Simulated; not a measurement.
Geometry relaxation of Ca$_{4}$IrO$_{6}$ (part 1 of 3)

- system: Ca$_{4}$IrO$_{6}$ (22 atoms in the cell)
- method: DFT PBE, scalar-relativistic, plane waves, PAW, spin-polarised

The structure derives from an entry of the Crystallography Open Database. Figures and captions count atoms from 1; the log counts them from 0 in places.

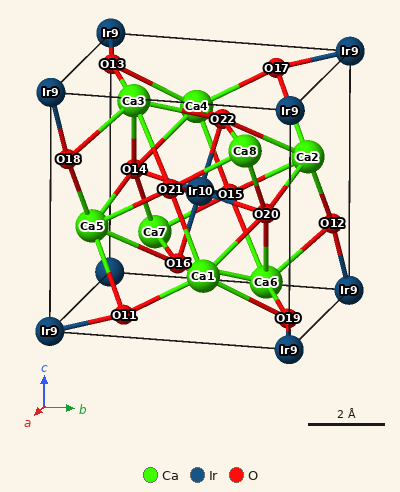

*The structure as given in the input (ball-and-stick view of the cell of the calculation, seen slightly off an axis; atoms are numbered from 1 in the order of the input).*

### Results in brief

```json
{"quantity": "outcome", "value": "converged"}
{"quantity": "space group (tolerance 0.01 Å)", "value": "R-3c (167)"}
{"quantity": "electrons treated", "value": "186"}
{"quantity": "free energy", "value": "−45236.7572 eV"}
{"quantity": "Fermi energy", "value": "10.474 eV"}
{"quantity": "gap on the k-point mesh", "value": "none (metallic)"}
{"quantity": "net moment of the cell", "value": "2.00 μB"}
{"quantity": "integrated absolute moment", "value": "2.09 μB"}
{"quantity": "pressure", "value": "0.20 GPa"}
{"quantity": "final volume", "value": "286.45 Å³"}
{"quantity": "largest force (length of the vector) at the end", "value": "0.006 eV/Å"}
{"quantity": "final cell", "value": "a = 6.593 Å, b = 6.593 Å, c = 6.593 Å, α = 91.02°, β = 91.02°, γ = 91.02°"}
{"quantity": "hardware", "value": "8 threads of AMD EPYC (Zen 5), 32 GiB of memory available, shared host"}
{"quantity": "wall time", "value": "24 s (CPU time 2.9 min)"}
{"quantity": "peak memory", "value": "2 GiB"}
```

### Remarks

Spin–orbit coupling is left out, which matters for Ir.

### The input
```yaml
crystal:
  lattice:
    - [4.6515, 2.6855447771, 3.6954666667]
    - [-4.6515, 2.6855447771, 3.6954666667]
    - [0.0, -5.3710895543, 3.6954666667]
  atoms:
    - { symbol: Ca, position: [0.88793, 0.61207, 0.25] }
    - { symbol: Ca, position: [0.25, 0.88793, 0.61207] }
    - { symbol: Ca, position: [0.61207, 0.25, 0.88793] }
    - { symbol: Ca, position: [0.11207, 0.38793, 0.75] }
    - { symbol: Ca, position: [0.75, 0.11207, 0.38793] }
    - { symbol: Ca, position: [0.38793, 0.75, 0.11207] }
    - { symbol: Ca, position: [0.25, 0.25, 0.25] }
    - { symbol: Ca, position: [0.75, 0.75, 0.75] }
    - { symbol: Ir, position: [0.0, 0.0, 0.0], spin: 1.0 }
    - { symbol: Ir, position: [0.5, 0.5, 0.5], spin: 1.0 }
    - { symbol: O, position: [0.9493, 0.2954, 0.0796] }
    - { symbol: O, position: [0.0796, 0.9493, 0.2954] }
    - { symbol: O, position: [0.2954, 0.0796, 0.9493] }
    - { symbol: O, position: [0.4204, 0.2046, 0.5507] }
    - { symbol: O, position: [0.2046, 0.5507, 0.4204] }
    - { symbol: O, position: [0.5507, 0.4204, 0.2046] }
    - { symbol: O, position: [0.0507, 0.7046, 0.9204] }
    - { symbol: O, position: [0.9204, 0.0507, 0.7046] }
    - { symbol: O, position: [0.7046, 0.9204, 0.0507] }
    - { symbol: O, position: [0.5796, 0.7954, 0.4493] }
    - { symbol: O, position: [0.7954, 0.4493, 0.5796] }
    - { symbol: O, position: [0.4493, 0.5796, 0.7954] }
basis:
  ecutwfc: 420
  ecutrho_ratio: 4
kpoints:
  mp_grid: { grid: [4, 4, 4] }
hamiltonian:
  xc: pbe
scf:
  occupations: { method: gaussian, width: 0.05 }
output:
  forces: true
  stress: true
  eigenvalues: true
  populations: true
magnetization:
  spin_polarized: true
relax:
  f_tol: 0.03
  max_steps: 60
  cell: { stress_tol: 0.3 }
```

Launched with:
```bash
dft run input.yaml --threads 8 --pin off --max-ram 22528MiB --backend cpu --events-out ev --progress --plain --runs-dir out
```

### What the program printed
```
Engine: dft, x86_64-unknown-linux-gnu
Pseudopotentials: kind: paw
Pseudopotential: Ca, paw, valence charge 10, recommended cutoff 420 eV (normal), Ca.paw
Pseudopotential: Ir, paw, valence charge 17, recommended cutoff 420 eV (normal), Ir.paw
Pseudopotential: O, paw, valence charge 6, recommended cutoff 420 eV (normal), O.paw
Functional definition: PBE
  parameter kappa = 0.804
  parameter beta = 0.06672455060314922
  exchange = pbe_x(kappa = kappa, mu = beta*pi^2/3)
  correlation = pbe_c(beta = beta)
Crystal: 22 atoms, lattice volume = 276.978 Å³
Basis set: ecut = 420 eV, 5383 PW (Γ), exchange–correlation on 90×90×90 points (8 copies of the dense FFT grid, shifted against one another)
Bands: 116, of which v1, the nominal top of the filled ones, is band 93 counted from 1 (92 counted from 0)
Symmetry: 12 space group operations
Space group: R-3c (ITA 167), of the structure as read, at distance tolerance 6.5e-5 Å
Magnetic group: BNS 167.103 (UNI 1333), of the structure as read, at distance tolerance 6.5e-5 Å
k-points: 13 of 64
Non-local potential: Ca, projectors of the file, l = 0: 3, l = 1: 2, l = 2: 2
Non-local potential: Ir, projectors of the file, l = 0: 3, l = 1: 2, l = 2: 2, l = 3: 1
Non-local potential: O, projectors of the file, l = 0: 2, l = 1: 2, l = 2: 1
PAW form: soft (Blöchl's): semilocal exchange-correlation on the pseudo side does not see the compensation charge
PAW one-centre angular grid: Ca, 110 points (default); XC on 64 Gauss nodes
PAW one-centre angular grid: Ir, 590 points (default); XC on 64 Gauss nodes
PAW one-centre angular grid: O, 110 points (default); XC on 64 Gauss nodes
Initial density: superposition of atomic densities (chi_scale 0.1, normalization cell, long waves kept (reshape's long-wave potential 0.03 eV rms))
Starting moments: Σ|m| = 2 μB on 2 of 22 sites
Initial wavefunctions: pseudopotential atomic-orbital guess
Functional: x = pbe(κ = 0.804, μ = 0.2195149727645171), c = pbe(β = 0.06672455060314922)
SCF iter   1: F=—  HF=-45249.027124 eV  |F-HF|=—  |Δ(HF+E_count)|=         —  Δρ=5.81e-2 (↑5.81e-2 ↓5.57e-2)  dr2=6.37e1  dr2_m=1.29e-1  M=2.000 μB ∫|m|=2.194 μB  β_m=0.30  ethr=3.10e-3  ⟨swp⟩=10.2  Hψ=15317  notcnv=0  defer=20
Mixer restart at iter 1: flushing history
preconditioner: auto → Kerker (q_TF=auto, 2.553 Å⁻¹)  [metal: Δε(μ)=0.006 eV  Ē_g=15.098 eV  σ=0.050 eV  W_gap=0.07  n_scr=80 (ndim 8)  ℏωp=27.7 eV  f_vac=0.000  D(μ)=7.65/eV (n_scr^D=56)]
spin=Collinear: Kerker preconditioning applied to the charge; magnetization (m = ρ↑ − ρ↓) channel mixes plain (no charge-response kernel on spin).
SCF iter   2: F=—  HF=-45242.044546 eV  |F-HF|=—  |Δ(HF+E_count)|=    6.98e0  Δρ=3.57e-2 (↑3.57e-2 ↓3.29e-2)  dr2=2.41e1  dr2_m=7.61e-2  M=2.000 μB ∫|m|=2.144 μB  β_m=0.50  ethr=3.10e-3  ⟨swp⟩=3.5  Hψ=5276  notcnv=0  defer=458
SCF iter   3: F=—  HF=-45236.203419 eV  |F-HF|=—  |Δ(HF+E_count)|=    5.84e0  Δρ=1.25e-2 (↑1.25e-2 ↓1.19e-2)  dr2=2.29e0  dr2_m=1.21e-2  M=2.000 μB ∫|m|=2.102 μB  β_m=0.61  ethr=3.10e-3  ⟨swp⟩=9.3  Hψ=11346  notcnv=0  defer=438
SCF iter   4: F=—  HF=-45236.247299 eV  |F-HF|=—  |Δ(HF+E_count)|=   4.39e-2  Δρ=5.76e-3 (↑5.37e-3 ↓5.76e-3)  dr2=2.82e-1  dr2_m=7.90e-3  M=2.000 μB ∫|m|=2.095 μB  β_m=0.77  ethr=1.23e-3  ⟨swp⟩=6.2  Hψ=6634  notcnv=0  defer=437
SCF iter   5: F=—  HF=-45236.418362 eV  |F-HF|=—  |Δ(HF+E_count)|=         —  Δρ=2.14e-3 (↑1.58e-3 ↓2.14e-3)  dr2=5.26e-2  dr2_m=1.52e-3  M=1.992 μB ∫|m|=2.074 μB  β_m=0.77  ethr=1.52e-4  ⟨swp⟩=3.6  Hψ=6270  notcnv=0  defer=437
Mixer restart at iter 5: flushing history
SCF iter   6: F=—  HF=-45236.421392 eV  |F-HF|=—  |Δ(HF+E_count)|=   3.03e-3  Δρ=9.75e-4 (↑7.92e-4 ↓9.75e-4)  dr2=1.43e-2  dr2_m=2.45e-4  M=1.993 μB ∫|m|=2.075 μB  β_m=0.89  ethr=2.83e-5  ⟨swp⟩=3.2  Hψ=3956  notcnv=0  defer=436
SCF iter   7: F=—  HF=-45236.424240 eV  |F-HF|=—  |Δ(HF+E_count)|=   2.85e-3  Δρ=4.41e-4 (↑3.70e-4 ↓4.41e-4)  dr2=2.36e-3  dr2_m=1.99e-5  M=1.994 μB ∫|m|=2.079 μB  β_m=0.94  ethr=7.68e-6  ⟨swp⟩=2.1  Hψ=4364  notcnv=0  defer=433
SCF iter   8: F=—  HF=-45236.425074 eV  |F-HF|=—  |Δ(HF+E_count)|=   8.34e-4  Δρ=3.09e-4 (↑3.09e-4 ↓2.84e-4)  dr2=7.49e-4  dr2_m=1.29e-6  M=1.994 μB ∫|m|=2.079 μB  β_m=0.89  ethr=1.27e-6  ⟨swp⟩=2.0  Hψ=4435  notcnv=0  defer=433
SCF iter   9: F=—  HF=-45236.425156 eV  |F-HF|=—  |Δ(HF+E_count)|=   8.21e-5  Δρ=7.66e-5 (↑7.05e-5 ↓7.66e-5)  dr2=8.97e-5  dr2_m=1.46e-7  M=1.994 μB ∫|m|=2.079 μB  β_m=0.94  ethr=4.03e-7  ⟨swp⟩=2.0  Hψ=4328  notcnv=0  defer=433
SCF iter  10: F=—  HF=-45236.425217 eV  |F-HF|=—  |Δ(HF+E_count)|=   6.17e-5  Δρ=2.50e-5 (↑2.23e-5 ↓2.50e-5)  dr2=9.73e-6  dr2_m=8.84e-8  M=1.994 μB ∫|m|=2.079 μB  β_m=0.97  ethr=4.82e-8  ⟨swp⟩=2.0  Hψ=4501  notcnv=0  defer=433
SCF iter  11: F=—  HF=-45236.425221 eV  |F-HF|=—  |Δ(HF+E_count)|=   3.59e-6  Δρ=7.75e-6 (↑6.84e-6 ↓7.75e-6)  dr2=1.09e-6  dr2_m=9.76e-9  M=1.994 μB ∫|m|=2.079 μB  β_m=0.99  ethr=5.23e-9  ⟨swp⟩=2.0  Hψ=4087  notcnv=0  defer=433
SCF iter  12: F=—  HF=-45236.425221 eV  |F-HF|=—  |Δ(HF+E_count)|=   1.62e-7  Δρ=1.56e-6 (↑1.56e-6 ↓1.49e-6)  dr2=7.15e-8  dr2_m=1.96e-10  M=1.994 μB ∫|m|=2.079 μB  β_m=0.99  ethr=5.84e-10  ⟨swp⟩=2.3  Hψ=4638  notcnv=0  defer=433
iter 13 did not close the SCF: its close was put off until two iterations running show no level that it waits for move by more than its bar (scf_convergence_deferred on its scf_iter line)
SCF iter  13: F=-45236.425221 eV  HF=-45236.425221 eV  |F-HF|=1.33e-9  |Δ(HF+E_count)|=   5.77e-9  Δρ=5.72e-7 (↑5.72e-7 ↓5.35e-7)  dr2=6.06e-9  dr2_m=2.70e-11  M=1.994 μB ∫|m|=2.079 μB  β_m=1.00  ethr=3.85e-11  ⟨swp⟩=14.1  Hψ=16792  notcnv=0
iter 14 did not close the SCF: its close was put off until two iterations running show no level that it waits for move by more than its bar (scf_convergence_deferred on its scf_iter line)
SCF iter  14: F=-45236.425221 eV  HF=-45236.425221 eV  |F-HF|=1.31e-10  |Δ(HF+E_count)|=  5.17e-10  Δρ=1.66e-7 (↑1.57e-7 ↓1.66e-7)  dr2=3.77e-10  dr2_m=4.22e-12  M=1.994 μB ∫|m|=2.079 μB  β_m=1.00  ethr=3.26e-12  ⟨swp⟩=1.0  Hψ=7179  notcnv=0
SCF iter  15: F=-45236.425221 eV  HF=-45236.425221 eV  |F-HF|=2.91e-11  |Δ(HF+E_count)|=  1.46e-11  Δρ=5.58e-8 (↑4.93e-8 ↓5.58e-8)  dr2=3.26e-11  dr2_m=1.06e-12  M=1.994 μB ∫|m|=2.079 μB  ethr=1.00e-12  ⟨swp⟩=1.0  Hψ=6137  notcnv=0
SCF 1 converged in 15 iterations: F = -45236.425221 eV  dr2 = 3.26e-11
  greatest PAW one-centre occupation: 1.000 electrons in one spin orbital (limit 2), on the Ir atom at site 9 (counted from 0), in its partial waves of l = 0
relax step   1: F+E_penalty+E_count = -45236.42522111 eV  Δ(F+E_penalty+E_count) = +0.000e0 eV  max|allowed force component| = 5.727e-1 eV/Å  Δτ_max = 0.0000 Å  P = +5.427 GPa  Ω = 276.978 Å³  (15 SCF iters, accepted)
Crystal: 22 atoms, lattice volume = 287.638 Å³
Basis set: ecut = 420 eV, 5581 PW (Γ), exchange–correlation on 90×90×90 points (8 copies of the dense FFT grid, shifted against one another)
Initial density: handed on by an earlier stage of this run
Starting moments: Σ|m| = 2 μB on 2 of 22 sites; this step starts from the density that it was given
Initial wavefunctions: those handed on with the density
iter 1 solved again at ethr=5.72e-5 eV; its pass at ethr=3.10e-3 eV (dr2=1.06e-1 eV) is discarded
SCF iter   1: F=—  HF=-45236.709258 eV  |F-HF|=—  |Δ(HF+E_count)|=         —  Δρ=3.50e-3 (↑3.50e-3 ↓3.38e-3)  dr2=1.07e-1  dr2_m=1.86e-3  M=1.999 μB ∫|m|=2.090 μB  β_m=0.65  ethr=5.72e-5  ⟨swp⟩=4.8  Hψ=14383  notcnv=0  defer=8
preconditioner: auto → Kerker (q_TF=auto, 2.423 Å⁻¹)  [metal: Δε(μ)=0.015 eV  Ē_g=15.437 eV  σ=0.050 eV  W_gap=0.17  n_scr=80 (ndim 8)  ℏωp=27.2 eV  f_vac=0.025  D(μ)=8.62/eV (n_scr^D=74)]
spin=Collinear: Kerker preconditioning applied to the charge; magnetization (m = ρ↑ − ρ↓) channel mixes plain (no charge-response kernel on spin).
SCF iter   2: F=—  HF=-45236.685088 eV  |F-HF|=—  |Δ(HF+E_count)|=   2.42e-2  Δρ=1.45e-3 (↑1.45e-3 ↓1.42e-3)  dr2=2.53e-2  dr2_m=4.23e-4  M=1.999 μB ∫|m|=2.090 μB  β_m=0.65  ethr=5.72e-5  ⟨swp⟩=3.3  Hψ=5523  notcnv=0  defer=30
SCF iter   3: F=—  HF=-45236.679965 eV  |F-HF|=—  |Δ(HF+E_count)|=   5.12e-3  Δρ=4.52e-4 (↑4.36e-4 ↓4.52e-4)  dr2=2.85e-3  dr2_m=3.23e-5  M=1.999 μB ∫|m|=2.090 μB  β_m=0.82  ethr=1.36e-5  ⟨swp⟩=2.4  Hψ=4641  notcnv=0  defer=32
SCF iter   4: F=—  HF=-45236.682010 eV  |F-HF|=—  |Δ(HF+E_count)|=   2.04e-3  Δρ=3.08e-4 (↑2.24e-4 ↓3.08e-4)  dr2=1.21e-3  dr2_m=1.17e-5  M=1.999 μB ∫|m|=2.090 μB  β_m=0.88  ethr=1.53e-6  ⟨swp⟩=2.0  Hψ=5365  notcnv=0  defer=32
SCF iter   5: F=—  HF=-45236.682548 eV  |F-HF|=—  |Δ(HF+E_count)|=   5.37e-4  Δρ=1.51e-4 (↑1.51e-4 ↓1.50e-4)  dr2=5.10e-4  dr2_m=4.16e-6  M=1.999 μB ∫|m|=2.090 μB  β_m=0.94  ethr=6.48e-7  ⟨swp⟩=2.0  Hψ=4353  notcnv=0  defer=32
SCF iter   6: F=—  HF=-45236.682452 eV  |F-HF|=—  |Δ(HF+E_count)|=   9.54e-5  Δρ=4.85e-5 (↑4.72e-5 ↓4.85e-5)  dr2=5.30e-5  dr2_m=1.92e-7  M=1.999 μB ∫|m|=2.090 μB  β_m=0.94  ethr=2.74e-7  ⟨swp⟩=2.0  Hψ=4083  notcnv=0  defer=32
SCF iter   7: F=—  HF=-45236.682437 eV  |F-HF|=—  |Δ(HF+E_count)|=   1.54e-5  Δρ=3.74e-5 (↑2.41e-5 ↓3.74e-5)  dr2=1.37e-5  dr2_m=2.55e-7  M=1.999 μB ∫|m|=2.090 μB  β_m=0.97  ethr=2.85e-8  ⟨swp⟩=2.0  Hψ=5029  notcnv=0  defer=32
SCF iter   8: F=—  HF=-45236.682459 eV  |F-HF|=—  |Δ(HF+E_count)|=   2.19e-5  Δρ=1.40e-5 (↑9.53e-6 ↓1.40e-5)  dr2=2.13e-6  dr2_m=3.63e-8  M=1.999 μB ∫|m|=2.090 μB  β_m=0.99  ethr=7.37e-9  ⟨swp⟩=2.0  Hψ=5395  notcnv=0  defer=32
iter 9 did not close the SCF: its close was put off until two iterations running show no level that it waits for move by more than its bar (scf_convergence_deferred on its scf_iter line)
SCF iter   9: F=-45236.682460 eV  HF=-45236.682460 eV  |F-HF|=1.23e-8  |Δ(HF+E_count)|=   1.78e-6  Δρ=2.09e-6 (↑1.89e-6 ↓2.09e-6)  dr2=6.10e-8  dr2_m=3.82e-10  M=1.999 μB ∫|m|=2.090 μB  β_m=0.99  ethr=1.15e-9  ⟨swp⟩=8.6  Hψ=15675  notcnv=0
iter 10 did not close the SCF: its close was put off until two iterations running show no level that it waits for move by more than its bar (scf_convergence_deferred on its scf_iter line)
SCF iter  10: F=-45236.682460 eV  HF=-45236.682460 eV  |F-HF|=8.39e-9  |Δ(HF+E_count)|=   9.07e-9  Δρ=9.83e-7 (↑7.51e-7 ↓9.83e-7)  dr2=1.31e-8  dr2_m=1.22e-10  M=1.999 μB ∫|m|=2.090 μB  β_m=1.00  ethr=3.28e-11  ⟨swp⟩=1.0  Hψ=7668  notcnv=0
SCF iter  11: F=-45236.682460 eV  HF=-45236.682460 eV  |F-HF|=1.75e-10  |Δ(HF+E_count)|=  4.00e-10  Δρ=2.05e-7 (↑1.62e-7 ↓2.05e-7)  dr2=5.50e-10  dr2_m=4.06e-12  M=1.999 μB ∫|m|=2.090 μB  ethr=7.02e-12  ⟨swp⟩=1.0  Hψ=7194  notcnv=0
SCF 2 converged in 11 iterations: F = -45236.682460 eV  dr2 = 5.50e-10
[... from here on the iterations of each SCF are left out, up to the last one ...]
relax step   2: F+E_penalty+E_count = -45236.68246047 eV  Δ(F+E_penalty+E_count) = -2.572e-1 eV  max|allowed force component| = 1.339e-1 eV/Å  Δτ_max = 0.0435 Å  P = -0.308 GPa  Ω = 287.638 Å³  energy of the carried Pulay correction = -3.402e-2 eV  (11 SCF iters, dr2 threshold 2.20e-6 eV, accepted)
Crystal: 22 atoms, lattice volume = 286.419 Å³
Basis set: ecut = 420 eV, 5593 PW (Γ), exchange–correlation on 90×90×90 points (8 copies of the dense FFT grid, shifted against one another)
preconditioner: auto → Kerker (q_TF=auto, 2.424 Å⁻¹)  [metal: Δε(μ)=0.019 eV  Ē_g=15.439 eV  σ=0.050 eV  W_gap=0.20  n_scr=80 (ndim 8)  ℏωp=27.2 eV  f_vac=0.019  D(μ)=8.04/eV (n_scr^D=56)]
spin=Collinear: Kerker preconditioning applied to the charge; magnetization (m = ρ↑ − ρ↓) channel mixes plain (no charge-response kernel on spin).
SCF 3 converged in 10 iterations: F = -45236.713654 eV  dr2 = 8.53e-10
relax step   3: F+E_penalty+E_count = -45236.71365380 eV  Δ(F+E_penalty+E_count) = -3.119e-2 eV  max|allowed force component| = 5.765e-2 eV/Å  Δτ_max = 0.0192 Å  P = -0.200 GPa  Ω = 286.419 Å³  energy of the carried Pulay correction = -3.019e-2 eV  (10 SCF iters, dr2 threshold 2.20e-6 eV, accepted)
Crystal: 22 atoms, lattice volume = 286.226 Å³
preconditioner: auto → Kerker (q_TF=auto, 2.425 Å⁻¹)  [metal: Δε(μ)=0.029 eV  Ē_g=15.448 eV  σ=0.050 eV  W_gap=0.32  n_scr=80 (ndim 8)  ℏωp=27.2 eV  f_vac=0.020  D(μ)=7.81/eV (n_scr^D=56)]
spin=Collinear: Kerker preconditioning applied to the charge; magnetization (m = ρ↑ − ρ↓) channel mixes plain (no charge-response kernel on spin).
SCF 4 converged in 8 iterations: F = -45236.719349 eV  dr2 = 1.74e-8
relax step   4: F+E_penalty+E_count = -45236.71934874 eV  Δ(F+E_penalty+E_count) = -5.695e-3 eV  max|allowed force component| = 3.563e-2 eV/Å  Δτ_max = 0.0097 Å  P = -0.056 GPa  Ω = 286.226 Å³  energy of the carried Pulay correction = -2.959e-2 eV  (8 SCF iters, dr2 threshold 2.08e-7 eV, accepted)
Crystal: 22 atoms, lattice volume = 286.453 Å³
preconditioner: auto → Kerker (q_TF=auto, 2.424 Å⁻¹)  [metal: Δε(μ)=0.033 eV  Ē_g=15.447 eV  σ=0.050 eV  W_gap=0.36  n_scr=80 (ndim 8)  ℏωp=27.2 eV  f_vac=0.020  D(μ)=7.68/eV (n_scr^D=56)]
spin=Collinear: Kerker preconditioning applied to the charge; magnetization (m = ρ↑ − ρ↓) channel mixes plain (no charge-response kernel on spin).
SCF 5 converged in 7 iterations: F = -45236.720917 eV  dr2 = 3.93e-8
relax step   5: F+E_penalty+E_count = -45236.72091701 eV  Δ(F+E_penalty+E_count) = -1.568e-3 eV  max|allowed force component| = 5.738e-3 eV/Å  Δτ_max = 0.0106 Å  P = -0.016 GPa  Ω = 286.453 Å³  energy of the carried Pulay correction = -3.030e-2 eV  (7 SCF iters, dr2 threshold 7.94e-8 eV, accepted)
Initial wavefunctions: pseudopotential atomic-orbital guess (no wavefunctions were taken with the density)
iter 1 solved again at ethr=9.95e-7 eV; its pass at ethr=3.10e-3 eV (dr2=1.85e-3 eV) is discarded
```
